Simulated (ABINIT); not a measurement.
PtSe2: optical-spectrum calculation (part 2 of 2)

The same run, continued: PtSe2 (P-3m1, 3 atoms in the cell); Kohn-Sham DFT of a periodic cell, LDA, PseudoDojo NC SR LDA v0.4.1 standard, no spin polarisation (ABINIT 10.8.3); cutoff 1061.24 eV, 8×8×6 k-mesh, fermi-dirac of 0.05 eV. The structure derives from an entry of the Crystallography Open Database.

Geometry of the input (Å; fractional positions):
```
3.7240  0.0000  0.0000
-1.8620  3.2251  0.0000
0.0000  0.0000  5.0620
Pt 0.0000  0.0000  0.0000
Se 0.6667  0.3333  0.7500
Se 0.3333  0.6667  0.2500
```

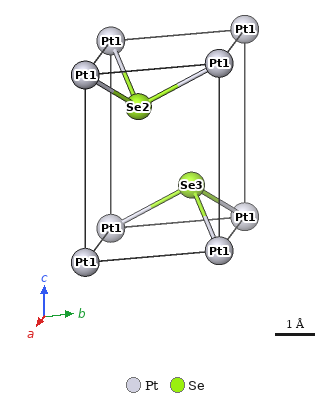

Figure 1. The input geometry (ball-and-stick view of the cell of the calculation, seen slightly off an axis; atoms are numbered from 1 in the order of the input).

### The program's output, continued
```
 ----iterations are completed or convergence reached----

 Mean square residual over all n,k,spin=   70.163E-08; max=  49.408E-05
 reduced coordinates (array xred) for    3 atoms
       0.000000000000      0.000000000000      0.000000000000
       0.666666666667      0.333333333333      0.750000000000
       0.333333333333      0.666666666667      0.250000000000
 rms dE/dt=  1.3334E-02; max dE/dt=  2.8287E-02; dE/dt below (all hartree)
    1       0.000000000000      0.000000000000      0.000000000000
    2       0.000000000000     -0.000000000000      0.028286626088
    3      -0.000000000000      0.000000000000     -0.028286626088

 cartesian coordinates (angstrom) at end:
    1      0.00000000000000     0.00000000000000     0.00000000000000
    2      1.86199999873511     1.07502620052012     3.79649999744201
    3     -0.00000000000000     2.15005240104023     1.26549999914734

 cartesian forces (hartree/bohr) at end:
    1     -0.00000000000000    -0.00000000000000    -0.00000000000000
    2     -0.00000000000000     0.00000000000000    -0.00295706003535
    3      0.00000000000000    -0.00000000000000     0.00295706003535
 frms,max,avg= 1.3939715E-03 2.9570600E-03   0.000E+00  0.000E+00  0.000E+00 h/b

 cartesian forces (eV/Angstrom) at end:
    1     -0.00000000000000    -0.00000000000000    -0.00000000000000
    2     -0.00000000000000     0.00000000000000    -0.15205814077239
    3      0.00000000000000    -0.00000000000000     0.15205814077239
 frms,max,avg= 7.1680895E-02 1.5205814E-01   0.000E+00  0.000E+00  0.000E+00 e/A
 length scales=  7.037340088100  7.037340088100  9.565793642900 bohr
              =  3.723999997470  3.723999997470  5.061999996589 angstroms
 Fermi (or HOMO) energy (hartree) =   0.29250   Average Vxc (hartree)=  -0.43628
 Eigenvalues (hartree) for nkpt=  45  k points:
 kpt#   1, nband= 30, wtk=  0.00521, kpt=  0.0000  0.0000  0.0833 (reduced coord)
  -3.37359   -1.68602   -1.68602   -1.68282   -1.49756   -1.49756   -1.49748   -1.49748
  -1.49677   -1.49677   -1.49658   -1.49658   -1.49636   -1.49635   -0.28588   -0.18595
   0.03112    0.05401    0.05401    0.14518    0.14518    0.19768    0.25183    0.25183
   0.30009    0.34750    0.34750    0.42316    0.44585    0.55849
      occupation numbers for kpt#   1
   2.00000    2.00000    2.00000    2.00000    2.00000    2.00000    2.00000    2.00000
   2.00000    2.00000    2.00000    2.00000    2.00000    2.00000    2.00000    2.00000
   2.00000    2.00000    2.00000    2.00000    2.00000    2.00000    2.00000    2.00000
   0.03167    0.00000    0.00000    0.00000    0.00000    0.00000
 prteigrs : prtvol=0 or 1, do not print more k-points.

--- !EnergyTerms
iteration_state     : {dtset: 1, }
comment             : Components of total free energy in Hartree
kinetic             :  1.94019066037988E+02
hartree             :  9.86688893569517E+01
xc                  : -7.13931434960020E+01
Ewald energy        : -2.18950086177676E+02
psp_core            :  1.01502711554409E+01
local_psp           : -2.91524269145841E+02
non_local_psp       : -9.40657746895373E+01
internal            : -3.73095046958676E+02
'-kT*entropy'       : -1.99662630239403E-04
total_energy        : -3.73095246621306E+02
total_energy_eV     : -1.01524388623519E+04
band_energy         : -4.52026103449326E+01
...

 Cartesian components of stress tensor (hartree/bohr^3)
  sigma(1 1)=  2.53534876E-05  sigma(3 2)=  0.00000000E+00
  sigma(2 2)=  2.53534868E-05  sigma(3 1)=  0.00000000E+00
  sigma(3 3)=  6.77126624E-05  sigma(2 1)=  0.00000000E+00

-Cartesian components of stress tensor (GPa)         [Pressure= -1.1613E+00 GPa]
- sigma(1 1)=  7.45925359E-01  sigma(3 2)=  0.00000000E+00
- sigma(2 2)=  7.45925333E-01  sigma(3 1)=  0.00000000E+00
- sigma(3 3)=  1.99217531E+00  sigma(2 1)=  0.00000000E+00

================================================================================
== DATASET  2 ==================================================================

--- !DatasetInfo
iteration_state: {dtset: 2, }
dimensions: {natom: 3, nkpt: 45, mband: 41, nsppol: 1, nspinor: 1, nspden: 1, mpw: 4794, }
cutoff_energies: {ecut:  39.0, pawecutdg:  -1.0, }
electrons: {nelect:   5.00000000E+01, charge:   0.00000000E+00, occopt:   3.00000000E+00, tsmear:   1.83746611E-03, }
meta: {optdriver: 0, ionmov: 0, optcell: 0, iscf: -3, paral_kgb: 0, }
...

 mkfilename : getden/=0, take file _DEN from output of DATASET   1.

 Exchange-correlation functional for the present dataset will be:
  LDA: Perdew-Wang 92 LSD fit to Ceperley-Alder data - ixc=7
  J.P.Perdew and Y.Wang, PRB 45, 13244 (1992)

 Real(R)+Recip(G) space primitive vectors, cartesian coordinates (Bohr,Bohr^-1):
 R(1)=  7.0373401  0.0000000  0.0000000  G(1)=  0.1420991  0.0820410  0.0000000
 R(2)= -3.5186700  6.0945153  0.0000000  G(2)=  0.0000000  0.1640820  0.0000000
 R(3)=  0.0000000  0.0000000  9.5657936  G(3)=  0.0000000  0.0000000  0.1045392
 Unit cell volume ucvol=  4.1026901E+02 bohr^3
 Angles (23,13,12)=  9.00000000E+01  9.00000000E+01  1.20000000E+02 degrees

 getcut: wavevector=  0.0000  0.0000  0.0000  ngfft=  40  40  54
         ecut(hartree)=     39.000   => boxcut(ratio)=   2.00805
--------------------------------------------------------------------------------

================================================================================

--- !BeginCycle
iteration_state: {dtset: 2, }
solver: {iscf: -3, nstep: 120, nline: 4, wfoptalg: 0, }
tolerances: {tolwfr: 1.00E-12, }
...

     iter   Etot(hartree)      deltaE(h)  residm     vres2
 Non-SCF case, kpt    1 (  0.00000  0.00000  0.08333), residuals and eigenvalues=
  3.86E-13  6.82E-13  4.07E-13  4.25E-13  2.80E-13  2.19E-13  1.60E-13  2.85E-13
  1.74E-13  9.17E-13  2.36E-13  1.83E-13  6.26E-13  2.25E-13  5.34E-13  4.24E-13
  4.60E-13  6.55E-13  3.92E-13  3.08E-13  5.01E-13  9.59E-13  8.81E-13  9.58E-13
  9.81E-13  7.99E-13  5.65E-13  4.20E-13  4.25E-13  5.18E-13  2.43E-13  9.20E-13
  3.34E-13  5.95E-13  9.29E-13  6.31E-13  3.84E-13  7.02E-13  2.01E-12  5.19E-13
  4.58E-13
 -3.3736E+00 -1.6860E+00 -1.6860E+00 -1.6828E+00 -1.4976E+00 -1.4976E+00
 -1.4975E+00 -1.4975E+00 -1.4968E+00 -1.4968E+00 -1.4966E+00 -1.4966E+00
 -1.4964E+00 -1.4964E+00 -2.8588E-01 -1.8595E-01  3.1121E-02  5.4011E-02
  5.4011E-02  1.4518E-01  1.4518E-01  1.9768E-01  2.5183E-01  2.5183E-01
  3.0009E-01  3.4750E-01  3.4750E-01  4.2316E-01  4.4585E-01  5.5849E-01
  5.5849E-01  7.2298E-01  7.2370E-01  7.2370E-01  7.2645E-01  7.5158E-01
  7.5158E-01  7.8711E-01  7.8711E-01  7.9481E-01  7.9632E-01
 prteigrs : prtvol=0 or 1, do not print more k-points.

--- !ResultsGS
iteration_state: {dtset: 2, }
comment   : Summary of ground state results
lattice_vectors:
- [  7.0373401,   0.0000000,   0.0000000, ]
- [ -3.5186700,   6.0945153,   0.0000000, ]
- [  0.0000000,   0.0000000,   9.5657936, ]
lattice_lengths: [   7.03734,    7.03734,    9.56579, ]
lattice_angles: [ 90.000,  90.000, 120.000, ] # degrees, (23, 13, 12)
lattice_volume:   4.1026901E+02
convergence: {deltae:  0.000E+00, res2:  0.000E+00, residm:  9.997E-13, diffor:  0.000E+00, }
etotal    :  -3.73095247E+02
entropy   :   0.00000000E+00
fermie    :   2.92501877E-01
cartesian_stress_tensor: null
pressure_GPa: null
xred      :
- [  0.0000E+00,   0.0000E+00,   0.0000E+00, Pt]
- [  6.6667E-01,   3.3333E-01,   7.5000E-01, Se]
- [  3.3333E-01,   6.6667E-01,   2.5000E-01, Se]
cartesian_forces: null
force_length_stats: {min: null, max: null, mean: null, }
...

 Integrated electronic density in atomic spheres:
 ------------------------------------------------
 Atom  Sphere_radius  Integrated_density
    1        2.00000         14.49920908
    2        2.00000         13.22286800
    3        2.00000         13.22286800
================================================================================

 ----iterations are completed or convergence reached----

 Mean square residual over all n,k,spin=   53.492E-14; max=  99.968E-14
 reduced coordinates (array xred) for    3 atoms
       0.000000000000      0.000000000000      0.000000000000
       0.666666666667      0.333333333333      0.750000000000
       0.333333333333      0.666666666667      0.250000000000

 cartesian coordinates (angstrom) at end:
    1      0.00000000000000     0.00000000000000     0.00000000000000
    2      1.86199999873511     1.07502620052012     3.79649999744201
    3     -0.00000000000000     2.15005240104023     1.26549999914734
 length scales=  7.037340088100  7.037340088100  9.565793642900 bohr
              =  3.723999997470  3.723999997470  5.061999996589 angstroms
 Eigenvalues (hartree) for nkpt=  45  k points:
 kpt#   1, nband= 41, wtk=  0.00521, kpt=  0.0000  0.0000  0.0833 (reduced coord)
  -3.37359   -1.68602   -1.68602   -1.68282   -1.49756   -1.49756   -1.49748   -1.49748
  -1.49677   -1.49677   -1.49658   -1.49658   -1.49636   -1.49635   -0.28588   -0.18595
   0.03112    0.05401    0.05401    0.14518    0.14518    0.19768    0.25183    0.25183
   0.30009    0.34750    0.34750    0.42316    0.44585    0.55849    0.55849    0.72298
   0.72370    0.72370    0.72645    0.75158    0.75158    0.78711    0.78711    0.79481
   0.79632
      occupation numbers for kpt#   1
   2.00000    2.00000    2.00000    2.00000    2.00000    2.00000    2.00000    2.00000
   2.00000    2.00000    2.00000    2.00000    2.00000    2.00000    2.00000    2.00000
   2.00000    2.00000    2.00000    2.00000    2.00000    2.00000    2.00000    2.00000
   0.03167    0.00000    0.00000    0.00000    0.00000    0.00000    0.00000    0.00000
   0.00000    0.00000    0.00000    0.00000    0.00000    0.00000    0.00000    0.00000
   0.00000
 prteigrs : prtvol=0 or 1, do not print more k-points.

--- !EnergyTerms
iteration_state     : {dtset: 2, }
comment             : Components of total free energy in Hartree
kinetic             :  1.94019064527384E+02
hartree             :  9.86688893569517E+01
xc                  : -7.13931434960020E+01
Ewald energy        : -2.18950086177676E+02
psp_core            :  1.01502711554409E+01
local_psp           : -2.91524269145841E+02
non_local_psp       : -9.40657736304871E+01
internal            : -3.73095047410230E+02
'-kT*entropy'       : -1.99662620564330E-04
total_energy        : -3.73095247072851E+02
...

--- !EnergyTermsDC
iteration_state     : {dtset: 2, }
comment             : '"Double-counting" decomposition of free energy'
band_energy         : -4.52026103655640E+01
Ewald energy        : -2.18950086177676E+02
psp_core            :  1.01502711554409E+01
xc_dc               : -1.19092621570886E+02
internal            : -3.73095046958686E+02
'-kT*entropy'       : -1.99662620564330E-04
total_energy_dc     : -3.73095246621306E+02
...

================================================================================
== DATASET  3 ==================================================================

--- !DatasetInfo
iteration_state: {dtset: 3, }
dimensions: {natom: 3, nkpt: 45, mband: 37, nsppol: 1, nspinor: 1, nspden: 1, mpw: 4794, }
cutoff_energies: {ecut:  39.0, pawecutdg:  -1.0, }
electrons: {nelect:   5.00000000E+01, charge:   0.00000000E+00, occopt:   3.00000000E+00, tsmear:   1.83746611E-03, }
meta: {optdriver: 8, wfk_task: 7, }
...

 mkfilename : getwfk/=0, take file _WFK from output of DATASET   2.

 Exchange-correlation functional for the present dataset will be:
  LDA: Perdew-Wang 92 LSD fit to Ceperley-Alder data - ixc=7
  J.P.Perdew and Y.Wang, PRB 45, 13244 (1992)

--------------------------------------------------------------------------------

 Computation of velocity matrix elements (DDK)

 Parameters extracted from the Abinit header:
    ecut:     39.0
    nkpt:    384
    mband:   41
    nsppol:  1
    nspinor: 1
    useylm:  0
    inclvkb: 2
    bmin: 1, bmax: 41
    Computing diagonal and off-diagonal matrix elements
    Between band index bmin: 1, bmax: 41

== END DATASET(S) ==============================================================
================================================================================

 -outvars: echo values of variables after computation  --------
            acell      7.0373400881E+00  7.0373400881E+00  9.5657936429E+00 Bohr
           etotal1    -3.7309524662E+02
           etotal2    -3.7309524662E+02
           etotal3     0.0000000000E+00
            fcart1    -0.0000000000E+00 -4.7126879946E-28 -0.0000000000E+00
                      -1.2243922570E-27  1.6494407981E-27 -2.9570600353E-03
                       1.2243922570E-27 -1.1781719986E-27  2.9570600353E-03
            fcart3     0.0000000000E+00  0.0000000000E+00  0.0000000000E+00
                       0.0000000000E+00  0.0000000000E+00  0.0000000000E+00
                       0.0000000000E+00  0.0000000000E+00  0.0000000000E+00
            rprim      1.0000000000E+00  0.0000000000E+00  0.0000000000E+00
                      -5.0000000000E-01  8.6602540380E-01  0.0000000000E+00
                       0.0000000000E+00  0.0000000000E+00  1.0000000000E+00
           strten1     2.5353487643E-05  2.5353486753E-05  6.7712662424E-05
                       0.0000000000E+00  0.0000000000E+00  0.0000000000E+00
           strten3     0.0000000000E+00  0.0000000000E+00  0.0000000000E+00
                       0.0000000000E+00  0.0000000000E+00  0.0000000000E+00
           xangst      0.0000000000E+00  0.0000000000E+00  0.0000000000E+00
                       1.8619999987E+00  1.0750262005E+00  3.7964999974E+00
                      -1.8852241504E-17  2.1500524010E+00  1.2654999991E+00
             xred      0.0000000000E+00  0.0000000000E+00  0.0000000000E+00
                       6.6666666667E-01  3.3333333333E-01  7.5000000000E-01
                       3.3333333333E-01  6.6666666667E-01  2.5000000000E-01
 Calculation completed.
```

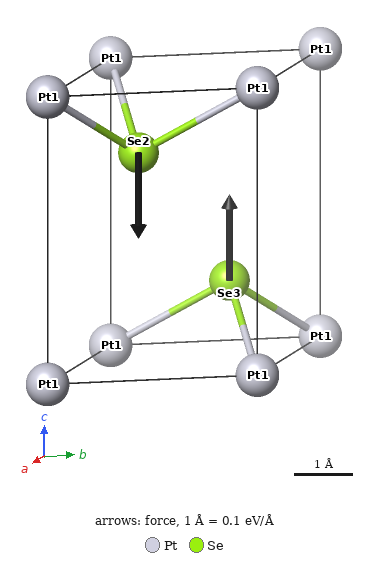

Figure 2. Forces on the atoms as black arrows (ball-and-stick view of the cell of the calculation, seen slightly off an axis; atoms are numbered from 1 in the order of the input). The largest act on Se2, Se3 (0.15 eV/Å). The geometry is not a stationary point of this energy.

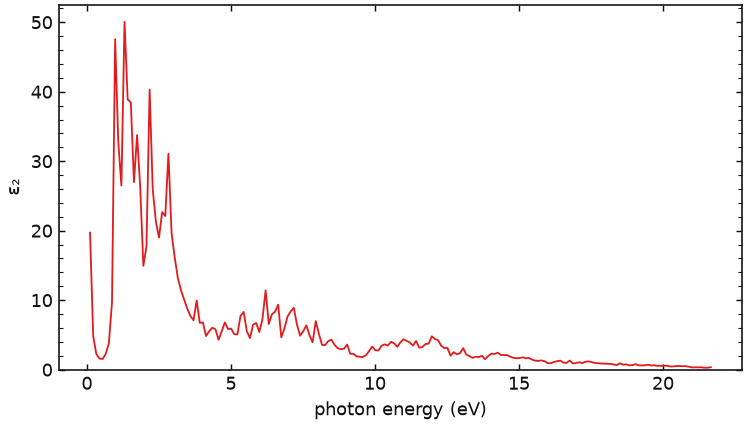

Figure 3. Imaginary part of the dielectric function (first component that the program prints). The highest peak, 50.1, lies at 1.31 eV.
